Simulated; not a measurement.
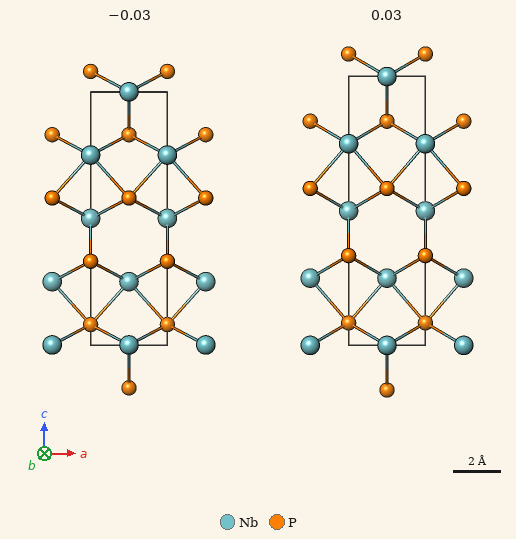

A crystal of NbP (set up in I4_1md), under strain along c alone (the other axes held, atoms relaxed), with energies (extrapolated to zero smearing) counted from the relaxed crystal, which is the row at zero. The picture shows the first and the last member. Style: ball-and-stick. Shown: the cell of the calculation, along the b axis.

Computed with an electronic-structure code: DFT PBEsol, scalar-relativistic, plane waves, PAW. Settings: plane-wave cutoff 420 eV; k-point mesh 10 × 10 × 4; occupations gaussian; smearing width 0.1 eV; no spin polarisation; atoms relaxed in a fixed cell; force threshold 0.008 eV/Å.

```json
{"strain": "−0.03", "energy (meV/atom)": "12.75", "a (Å)": "3.320", "c (Å)": "10.952"}
{"strain": "−0.02", "energy (meV/atom)": "5.61", "a (Å)": "3.320", "c (Å)": "11.065"}
{"strain": "−0.01", "energy (meV/atom)": "1.46", "a (Å)": "3.320", "c (Å)": "11.177"}
{"strain": "0.0", "energy (meV/atom)": "0.00", "a (Å)": "3.320", "c (Å)": "11.290"}
{"strain": "0.01", "energy (meV/atom)": "1.08", "a (Å)": "3.320", "c (Å)": "11.403"}
{"strain": "0.02", "energy (meV/atom)": "?", "a (Å)": "?", "c (Å)": "?"}
{"strain": "0.03", "energy (meV/atom)": "10.89", "a (Å)": "3.320", "c (Å)": "11.629"}
```

**Estimate the missing row from the others, and compare with the calculation.**

A parabola through three neighbouring rows (0.0, 0.01, 0.03) gives, with Lagrange weights, (−0.3333)(0.00) + (1.0000)(1.08) + (0.3333)(10.89) = 4.71 meV/atom. The calculation gives 4.69 meV/atom (a = 3.320 Å, c = 11.516 Å). The estimate is 0.02 meV/atom too high. From the first member to the last: Nb–Nb 3.202 → 3.348 Å, Nb–P 2.491 → 2.548 Å, Nb–P 2.508 → 2.542 Å.

The whole series:

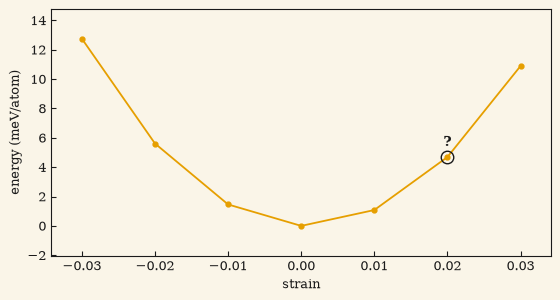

Whether another phase lies lower wasn't checked.

Wall-clock times with 8 atoms in the input, where recorded: PBEsol single point, 27 s on one thread of AMD EPYC 7R43 (Zen 3); PBEsol relaxation (6 runs), 33 to 45 s each on one thread of Intel Xeon 6975P-C (Granite Rapids). Launch command: `dft run input.yaml --threads 1 --pin off --max-ram 2560MiB --backend cpu --events-out ev --progress --plain --runs-dir out`. This isn't a like-for-like benchmark. The hosts were shared, so the times are rough. The program was a development build.
